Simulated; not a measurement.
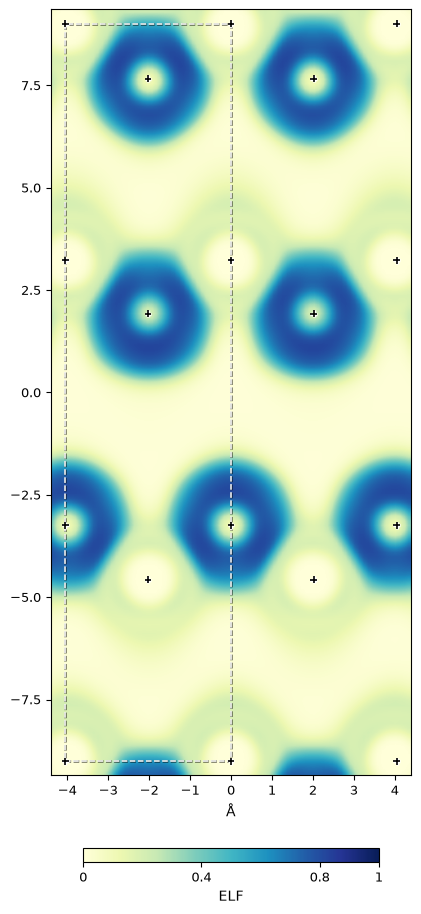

The ELF on a plane through atoms (crosses mark nuclei in the plane).

Computed with DFT PBE, scalar-relativistic, plane waves, PAW.

Candidates:
A. Si16C17 (cell with a defect), a = 7.59 Å, b = 7.59 Å, c = 7.59 Å, α = 109.47°, β = 109.47°, γ = 109.47°. 
B. ZnSe (interface cell), a = 4.05 Å, b = 9.93 Å, c = 15.02 Å, α = 90.00°, β = 90.00°, γ = 90.00°. 

> Which candidate gave the map?

Candidate B: ZnSe on the (011̄) plane of the calculation cell, which holds Se and Zn. Zn–Se (2.41 Å): the ELF is about 0.60 at the midpoint. Zn–Se (2.43 Å): the ELF is about 0.60 at the midpoint.

Time and hardware: of two timed runs behind this, the shorter took 1.7 min of wall time and the longer 6.6 min, on 4 threads of AMD EPYC 7R43 (Zen 3) or AMD EPYC 9R45 (Zen 5). Shared hosts; development build.
